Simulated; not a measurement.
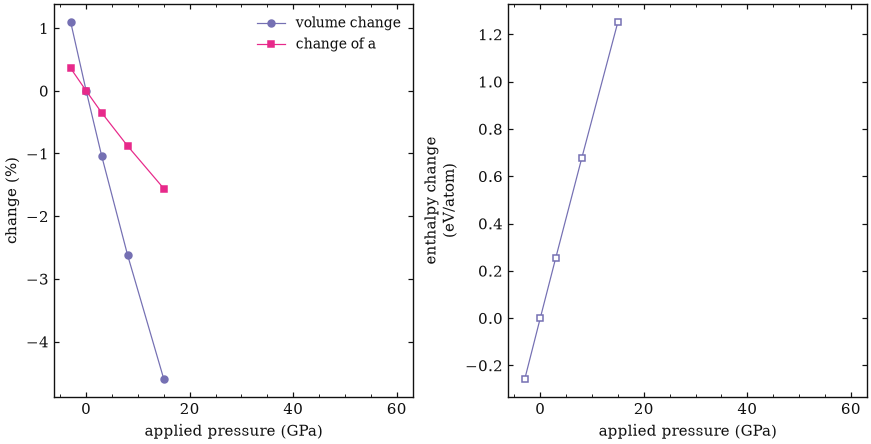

The figure shows the volume change, change of a and enthalpy change against applied pressure for Rh, space group Fm-3m (No. 225).

Cell as given: a = 2.687 Å, b = 2.687 Å, c = 2.687 Å, α = 60.00°, β = 60.00°, γ = 60.00°; 1 atom.

Calculation: volume, enthalpy and cell of a crystal along a series of hydrostatic pressures at zero temperature, keeping its symmetry; changes are against the given cell; the k mesh follows the cell and the gap; plane waves with PAW datasets, Γ-centred k mesh; energies extrapolated to zero smearing. Level: r2SCAN, no spin polarisation.

```tsv
setting	value
wave cutoff	500 eV
occupations	Gaussian
k mesh at zero pressure	18×18×18
smearing width at zero pressure	0.1 eV
```

The change of b equals the change of a; the change of c equals the change of a.

The points at applied pressure 30 GPa and 60 GPa are left out of the plot. What values does the calculation give there?

```csv
applied pressure (GPa),volume change (%),change of a (%),enthalpy change (eV/atom)
30,-8.19,-2.81,2.45
60,-13.63,-4.77,4.74
```

Cost: 7 timed runs behind this took 8.4 to 17 s of wall time each (median 14 s), on one thread of Intel Xeon 6975P-C (Granite Rapids). For example: r2SCAN cell relaxation, 17 s. The hosts were shared with other jobs. The program was a development build.
